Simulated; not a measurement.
Run report: Zr₁₁S₂₄, geometry relaxation (part 6 of 6)

The same run, continued: Zr₁₁S₂₄ (defect cell, 35 atoms in the cell); DFT, PBE, plane waves, PAW, no spin polarisation; cutoff 420 eV, 2×2×2 k-mesh, Gaussian smearing of 0.01 eV. The structure derives from a Materials Project entry. Some settings of this run were made unusual or wrong on purpose.

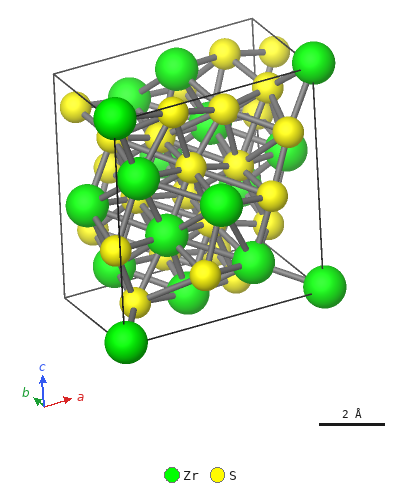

*The geometry at step 44 of the log (ball-and-stick view of the cell of the calculation, seen slightly off an axis).*

### Trajectory as extended XYZ, continued
```
35
Lattice="-5.1593 0.0000 -4.7305 2.5796 4.4681 -4.7305 2.5796 -4.4681 -4.7305" Properties=species:S:1:pos:R:3:forces:R:3 step=44 energy=-67564.41313
Zr    1.2222    2.2029   -9.5214   -0.0029   0.0068   0.0086
Zr   -2.7827    0.2274   -5.0704    0.0008   0.0004   0.0089
Zr    1.3676   -2.2179   -4.7553    0.0062   0.0040   0.0072
Zr    0.0258   -0.1905   -9.4855   -0.0034   0.0022   0.0150
Zr    0.0274   -0.1149   -4.6945    0.0034  -0.0060   0.0007
Zr    0.0164    0.1578   -0.2912   -0.0072  -0.0065  -0.0004
Zr   -1.4042    2.1716   -9.4423    0.0038   0.0048  -0.0001
Zr   -1.1046    2.0451   -4.5395   -0.0009   0.0072   0.0100
Zr    2.6635   -0.0569   -9.4621    0.0034  -0.0130   0.0038
Zr   -2.4826   -0.1545   -9.4803    0.0064  -0.0066   0.0016
Zr    1.3413    2.1215   -4.6596   -0.0043   0.0128   0.0075
S     0.0004   -1.5670   -6.4037   -0.0003   0.0052  -0.0051
S     2.4328    2.9690   -6.4709    0.0022   0.0024  -0.0021
S     1.0259   -3.5868   -6.6114   -0.0024  -0.0042   0.0024
S    -2.6898   -1.5856   -6.3656   -0.0013   0.0001   0.0053
S     1.3935    0.6811   -6.3710   -0.0060  -0.0012  -0.0028
S    -3.9573    2.2388   -5.1866   -0.0077   0.0061  -0.0082
S     1.3130    0.6220  -11.1442    0.0029  -0.0015   0.0077
S     0.0515    2.8798   -6.3824    0.0013   0.0007   0.0053
S     2.6392   -1.5090   -6.5646    0.0119  -0.0030   0.0098
S    -1.1951    0.6950  -11.1867   -0.0016   0.0022   0.0040
S    -1.0738    0.6554   -6.4192    0.0075   0.0064  -0.0070
S     0.2862   -1.6923  -11.0851   -0.0006  -0.0080  -0.0215
S    -1.3068   -0.7638   -7.7591    0.0043  -0.0003  -0.0124
S    -1.5813   -0.6137   -3.2582   -0.0042  -0.0062  -0.0024
S    -0.3697   -2.7486   -8.0919    0.0012   0.0043  -0.0057
S     1.3022   -0.7094   -2.9414   -0.0037  -0.0034  -0.0019
S     0.0107    1.4689   -7.8562   -0.0045  -0.0006   0.0074
S     0.2591    1.1429   -2.7330    0.0052   0.0022   0.0027
S    -2.5229   -2.9708   -7.8763   -0.0046  -0.0001  -0.0056
S    -1.3168    3.7778   -7.9594   -0.0025  -0.0124  -0.0074
S     1.2952   -0.7609   -7.8043   -0.0055  -0.0012  -0.0144
S     2.5650    1.5036   -7.8543    0.0013   0.0042  -0.0019
S    -2.7255    1.2352   -7.5572    0.0030   0.0069   0.0023
S     4.0912   -0.7692   -7.8495   -0.0009  -0.0045  -0.0113
```

### What the run reported

- outcome: converged
- electrons treated: 276
- free energy: −67564.4131 eV
- Fermi energy: 25.325 eV
- gap on the k-point mesh: none (metallic)
- final volume: 327.15 Å³
- largest force (length of the vector) at the end: 0.023 eV/Å
- wall time: 2 min (CPU time 7.5 min)
- peak memory: 1.4 GiB

This input holds a deliberate fault: a lattice far too small (`crystal.lattice`). The atoms are squeezed together and the pressure is enormous. The run converged all the same; its numbers are those of the faulty input and shouldn't be used.

Hardware: 4 threads of AMD EPYC 9R45 (Zen 5). The host was shared with other jobs. The program was a development build.
